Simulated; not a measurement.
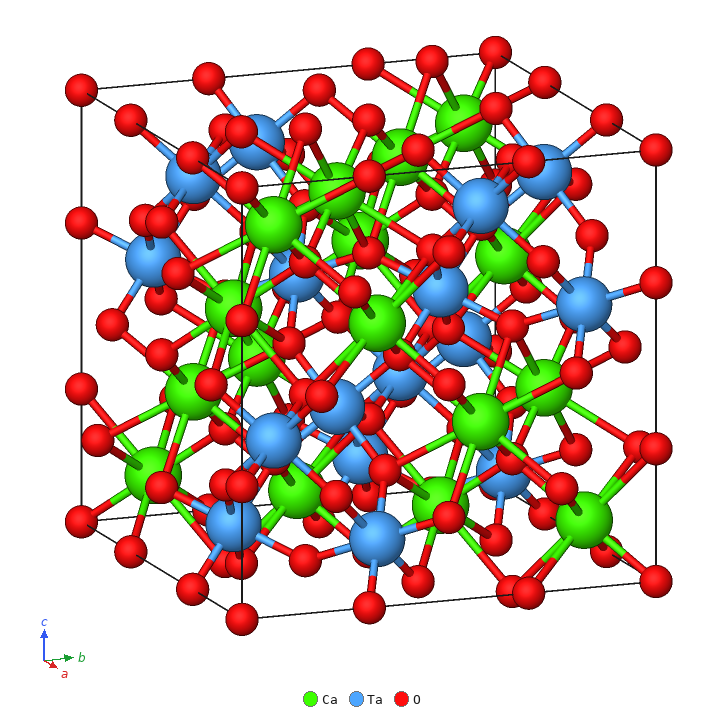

The figure gives a ball-and-stick picture of the atoms, viewed slightly off an axis. One conventional unit cell is framed, with atoms on its boundary repeated. Some atoms of the next cells are drawn as well.

The lattice constants are a = 10.45 Å, b = 10.45 Å, c = 10.45 Å, α = 90.00°, β = 90.00°, γ = 90.00°.

Bonding distances used: Ca–O up to 3.15 Å, O–Ta up to 2.49 Å (cut-off distances).

The composition is Ca2Ta2O7.

Q: State the lattice type.

A: Face-centred cubic.

Q: To which atoms is each Ta bonded?

A: Each Ta has six O in an octahedral arrangement at about 2.0 Å. Not all metal-metal contacts are counted.

Q: Describe the environment of the Ca atoms.

A: Each Ca has eight O in a distorted cubic arrangement at about 2.3 to 2.7 Å. Not all metal-metal contacts are counted.

Q: What extended units do the bonds make?

A: The bonds build a three-dimensional framework.

It goes back to a structure listed in the Materials Project. Earlier steps of the study may have refined or changed the cell and positions. A calculation with the program used it as input.

Time and hardware: the run behind this (22 atoms in its input) took 15 s (wall time) on one thread of Intel Xeon 6975P-C (Granite Rapids). The command was `dft run input.yaml --threads 1 --pin off --max-ram 2560MiB --backend cpu --events-out ev --progress --plain --runs-dir out`. The host was shared with other jobs. The program was a development build.
